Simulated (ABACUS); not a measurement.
# Geometry relaxation of Bi (part 1 of 2)

Bi (Im-3m, 1 atom in the cell), computed with Kohn-Sham DFT of a periodic cell, M06-L, SG15 ONCV 1.2 PBE, no spin polarisation (ABACUS 3.10.1).

The structure derives from a Materials Project entry.

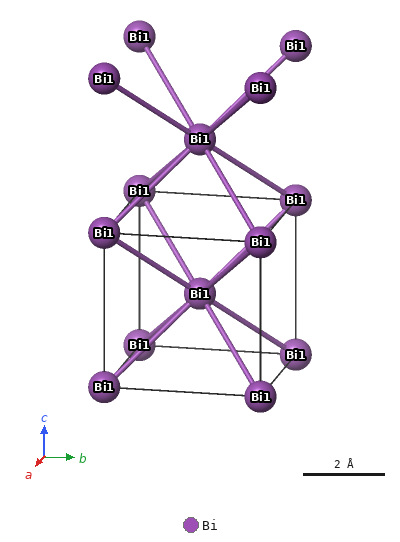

Fig. 1: The starting structure (ball-and-stick view of the cell 2 times as large as that of the calculation, set on its symmetry axes, repeated 1 × 1 × 2, seen slightly off an axis; atoms are numbered from 1 in the order of the input). Near neighbours in the crystal (not all of them lie inside the picture): Bi has 8 Bi at 3.43 Å.

## Results in brief

| quantity | value |
| --- | --- |
| outcome | converged |
| space group (tolerance 0.01 Å) | Im-3m (229) |
| electrons treated | 15 |
| free energy | −1841.5593 eV |
| Fermi energy | 12.074 eV |
| gap on the k-point mesh | none (metallic) |
| pressure | 0.00 GPa |
| final volume | 31.32 Å³ |
| largest force (length of the vector) at the end | under 0.001 eV/Å |
| final cell | a = 3.439 Å, b = 3.439 Å, c = 3.439 Å, α = 70.53°, β = 109.47°, γ = 70.53° |
| hardware | 4 threads of AMD EPYC (Zen 5), 16 GiB of memory available, shared host |

## Notes

Spin–orbit coupling is left out, which matters for Bi.

## Input
```
INPUT_PARAMETERS
suffix              Bi
calculation         cell-relax
basis_type          pw
pseudo_dir          ./
latname             bcc
symmetry            1
dft_functional      MGGA_X_M06_L+MGGA_C_M06_L
ecutwfc             76
pseudo_rcut         10
nspin               1
nbands              12
ks_solver           dav
smearing_method     fd
smearing_sigma      0.00367493
scf_thr             1e-08
scf_nmax            100
mixing_type         broyden
mixing_beta         0.7
cal_force           1
cal_stress          1
mixing_tau          1
relax_nmax          60
force_thr_ev        0.005
relax_method        cg
out_stru            1
stress_thr          0.5
kpar                4
```

## File STRU
```
ATOMIC_SPECIES
Bi 208.9804 Bi_ONCV_PBE-1.2.upf

LATTICE_CONSTANT
7.4887220801

ATOMIC_POSITIONS
Direct

Bi
0.0
1
0.0000000000 0.0000000000 0.0000000000 1 1 1
```

## File KPT
```
K_POINTS
0
Gamma
6 6 6 0 0 0
```

Run as:
```bash
OMP_NUM_THREADS=1 mpirun -np 4 abacus > log
```

## The program's output
```
ABACUS v3.10.1

               Atomic-orbital Based Ab-initio Computation at UStc

 ------------------------------------------------------------------------------------

 READING GENERAL INFORMATION
                           global_out_dir = OUT.Bi/
                           global_in_card = INPUT
                               pseudo_dir = ./
                              orbital_dir =
                                    DSIZE = 4
                                    GSIZE = 1

 READING UNITCELL INFORMATION
                                    ntype = 1
                  lattice constant (Bohr) = 7.48872
              lattice constant (Angstrom) = 3.96286

 READING ATOM TYPE 1
                               atom label = Bi
                      L=0, number of zeta = 1
                      L=1, number of zeta = 1
                      L=2, number of zeta = 1
             number of atom for this type = 1

                        TOTAL ATOM NUMBER = 1
DIRECT COORDINATES
    atom                   x                   y                   z     mag                  vx                  vy                  vz
taud_Bi1            0.0000000000        0.0000000000        0.0000000000  0.0000        0.0000000000        0.0000000000        0.0000000000

                          Volume (Bohr^3) = 209.987
                             Volume (A^3) = 31.1169

 Lattice vectors: (Cartesian coordinate: in unit of a_0)
                 +0.5                +0.5                +0.5
                 -0.5                +0.5                +0.5
                 -0.5                -0.5                +0.5
 Reciprocal vectors: (Cartesian coordinate: in unit of 2 pi/a_0)
                   +1                  -0                  +1
                   -1                  +1                  -0
                   +0                  -1                  +1
 The esolver type has been set to : ksdft_pw

                PAO radial cut off (Bohr) = 10

 Read in pseudopotential file is Bi_ONCV_PBE-1.2.upf
                     pseudopotential type = NC
          exchange-correlation functional = PBE
                 nonlocal core correction = 0
                        valence electrons = 15
                                     lmax = 3
                           number of zeta = 0
                     number of projectors = 8
                           L of projector = 0
                           L of projector = 0
                           L of projector = 1
                           L of projector = 1
                           L of projector = 2
                           L of projector = 2
                           L of projector = 3
                           L of projector = 3
 XC functional updated to : MGGA_X_M06_L+MGGA_C_M06_L
          exchange-correlation functional = MGGA_X_M06_L+MGGA_C_M06_L
     initial pseudo atomic orbital number = 0

 SETUP THE ELECTRONS NUMBER
            electron number of element Bi = 15
      total electron number of element Bi = 15
            AUTOSET number of electrons:  = 15
                           occupied bands = 8
                                   NBANDS = 12
                                   NLOCAL = 9

%%%%%%%%%%%%%%%%%%%%%%%%%%%%%%%%%%%%%%%%%%%%%%%%%%%%%%%%%%%%%%%%%%%%%%%%%%%%%%%%%%%%%%%%%%%%%%%%%%%%%%%%%%
 Warning: the number of valence electrons in pseudopotential > 5 for Bi: [Xe] 4f14 5d10 6s2 6p3
 Pseudopotentials with additional electrons can yield (more) accurate outcomes, but may be less efficient.
 If you're confident that your chosen pseudopotential is appropriate, you can safely ignore this warning.
%%%%%%%%%%%%%%%%%%%%%%%%%%%%%%%%%%%%%%%%%%%%%%%%%%%%%%%%%%%%%%%%%%%%%%%%%%%%%%%%%%%%%%%%%%%%%%%%%%%%%%%%%%

 SETUP THE PLANE WAVE BASIS
 energy cutoff for charge/potential (unit:Ry) = 304
            fft grid for charge/potential = [ 36, 36, 36 ]
                        fft grid division = [ 1, 1, 1 ]
        big fft grid for charge/potential = [ 36, 36, 36 ]
                                     nbxx = 46656
                                     nrxx = 46656

 SETUP PLANE WAVES FOR CHARGE/POTENTIAL
                    number of plane waves = 18749
                         number of sticks = 949

 PARALLEL PW FOR CHARGE/POTENTIAL
     PROC   COLUMNS(POT)             PW
        1            949          18749
 --------------- sum -------------------
        1            949          18749
                            number of |g| = 200
                                  max |g| = 430
                                  min |g| = 0

----------- Double Check Mixing Parameters Begin ------------
mixing_type: broyden
mixing_beta: 0.7
mixing_gg0: 1
mixing_gg0_min: 0.1
mixing_ndim: 8
----------- Double Check Mixing Parameters End ------------

 LATTICE VECTORS: (CARTESIAN COORDINATE: IN UNIT OF A0)
                 +0.5                +0.5                +0.5
                 -0.5                +0.5                +0.5
                 -0.5                -0.5                +0.5
                       right hand lattice = 1
                                   NORM_A = 0.866025
                                   NORM_B = 0.866025
                                   NORM_C = 0.866025
                           ALPHA (DEGREE) = 70.5288
                           BETA  (DEGREE) = 109.471
                           GAMMA (DEGREE) = 70.5288

 The lattice vectors have been changed (STRU_SIMPLE.cif)

(for optimal symmetric configuration:)
                             BRAVAIS TYPE = 2
                     BRAVAIS LATTICE NAME = 02. Cubic I (body-centered)
                                    ibrav = 2
                                    IBRAV = 2
                                  BRAVAIS = BODY CENTERED CUBIC
                       LATTICE CONSTANT A = 1
Original cell was already a primitive cell.
                        ROTATION MATRICES = 48
              PURE POINT GROUP OPERATIONS = 48
                   SPACE GROUP OPERATIONS = 48
                              POINT GROUP = O_h
               POINT GROUP IN SPACE GROUP = O_h

 SETUP K-POINTS
                                    nspin = 1
                   Input type of k points = Monkhorst-Pack(Gamma)
                                   nkstot = 216
                       right hand lattice = 1
(for reciprocal lattice: )
                             BRAVAIS TYPE = 3
                     BRAVAIS LATTICE NAME = 03. Cubic F (face-centered)
                                    ibrav = 3
                       right hand lattice = 1
(for k-lattice: )
                             BRAVAIS TYPE = 3
                     BRAVAIS LATTICE NAME = 03. Cubic F (face-centered)
                                    ibrav = 3
                       right hand lattice = 1
                        ROTATION MATRICES = 48
                               nkstot_ibz = 16
K-POINTS REDUCTION ACCORDING TO SYMMETRY
     IBZ    DIRECT_X    DIRECT_Y    DIRECT_Z  WEIGHT  ibz2bz
       1  0.00000000  0.00000000  0.00000000  0.0046       0
       2  0.16666667  0.16666667  0.00000000  0.0556       1
       3  0.33333333  0.33333333  0.00000000  0.0556       2
       4  0.50000000  0.50000000  0.00000000  0.0278       3
       5  0.16666667  0.33333333  0.16666667  0.1111       8
       6  0.33333333  0.50000000  0.16666667  0.2222       9
       7  0.33333333 -0.33333333  0.33333333  0.0370      16
       8  0.16666667  0.16666667  0.16666667  0.0278      43
       9  0.33333333  0.33333333  0.16666667  0.1111      44
      10  0.50000000  0.50000000  0.16666667  0.0556      45
      11  0.33333333  0.50000000  0.33333333  0.1111      51
      12  0.16666667  0.50000000  0.16666667  0.0370      55
      13  0.33333333 -0.16666667  0.33333333  0.0556      61
      14  0.33333333  0.33333333  0.33333333  0.0278      86
      15  0.50000000  0.50000000  0.33333333  0.0556      87
      16  0.50000000  0.50000000  0.50000000  0.0046     129

                               nkstot now = 16
[... K-POINTS DIRECT COORDINATES: 16 rows ...]

           k-point number in this process = 4
       minimum distributed K point number = 4
[... stars of the k points ...]

[... K-POINTS CARTESIAN COORDINATES: 4 rows ...]

[... K-POINTS DIRECT COORDINATES: 4 rows ...]

 SETUP PLANE WAVES FOR WAVE FUNCTIONS
     energy cutoff for wavefunc (unit:Ry) = 76
              fft grid for wave functions = [ 36, 36, 36 ]
                    number of plane waves = 2899
                         number of sticks = 277

 PARALLEL PW FOR WAVE FUNCTIONS
     PROC   COLUMNS(POT)             PW
        1            277           2899
 --------------- sum -------------------
        1            277           2899

 SETUP NONLOCAL PSEUDOPOTENTIALS IN PLANE WAVE BASIS
 Bi non-local projectors:
 projector 1 L=0
 projector 2 L=0
 projector 3 L=1
 projector 4 L=1
 projector 5 L=2
 projector 6 L=2
 projector 7 L=3
 projector 8 L=3
      TOTAL NUMBER OF NONLOCAL PROJECTORS = 32

 Init Non-Local PseudoPotential table :
 Init Non-Local-Pseudopotential done.

                                     npwx = 2343

 -------------------------------------------
 STEP OF RELAXATION : 1
 -------------------------------------------
                                 init_chg = atomic

 PW ALGORITHM --------------- ION=   1  ELEC=   1--------------------------------
 Notice: Threshold on eigenvalues was too large.
 hsover_error=0.15 > DRHO=0.0179886
 Origin diag ethr = 0.01
 New diag ethr = 0.000119924

 Density error is 0.0175075926784
                          Error Threshold = 0.000119924064781
----------------------------------------------------------
     Energy           Rydberg                 eV
----------------------------------------------------------
 E_KohnSham     -135.2876688674      -1840.6831657342
 E_Harris       -134.3874212202      -1828.4346681213
 E_Fermi        0.8827924354         12.0110072723
----------------------------------------------------------

 PW ALGORITHM --------------- ION=   1  ELEC=   2--------------------------------

 Density error is 0.00568878258107
                          Error Threshold = 0.000116717284523
----------------------------------------------------------
     Energy           Rydberg                 eV
----------------------------------------------------------
 E_KohnSham     -135.3400446113      -1841.3957742873
 E_Harris       -134.7448747825      -1833.2980733386
 E_Fermi        0.9001958681         12.2477931221
----------------------------------------------------------

 PW ALGORITHM --------------- ION=   1  ELEC=   3--------------------------------

 Density error is 0.000975009291547
                          Error Threshold = 3.79252172071e-05
----------------------------------------------------------
     Energy           Rydberg                 eV
----------------------------------------------------------
 E_KohnSham     -135.3383081063      -1841.3721479254
 E_Harris       -135.1714649645      -1839.1021305245
 E_Fermi        0.8981214336         12.2195689927
----------------------------------------------------------

 PW ALGORITHM --------------- ION=   1  ELEC=   4--------------------------------

 Density error is 0.00126314224611
                          Error Threshold = 6.50006194365e-06
----------------------------------------------------------
     Energy           Rydberg                 eV
----------------------------------------------------------
 E_KohnSham     -135.3488049706      -1841.5149650912
 E_Harris       -135.1323461068      -1838.5698911600
 E_Fermi        0.8990388940         12.2320516818
----------------------------------------------------------

 PW ALGORITHM --------------- ION=   1  ELEC=   5--------------------------------

 Density error is 0.00040670021555
                          Error Threshold = 6.50006194365e-06
----------------------------------------------------------
     Energy           Rydberg                 eV
----------------------------------------------------------
 E_KohnSham     -135.3517798736      -1841.5554407231
 E_Harris       -135.1540358390      -1838.8649951062
 E_Fermi        0.8942165075         12.1664397481
----------------------------------------------------------

 PW ALGORITHM --------------- ION=   1  ELEC=   6--------------------------------

 Density error is 0.000146754863631
                          Error Threshold = 2.71133477033e-06
----------------------------------------------------------
     Energy           Rydberg                 eV
```
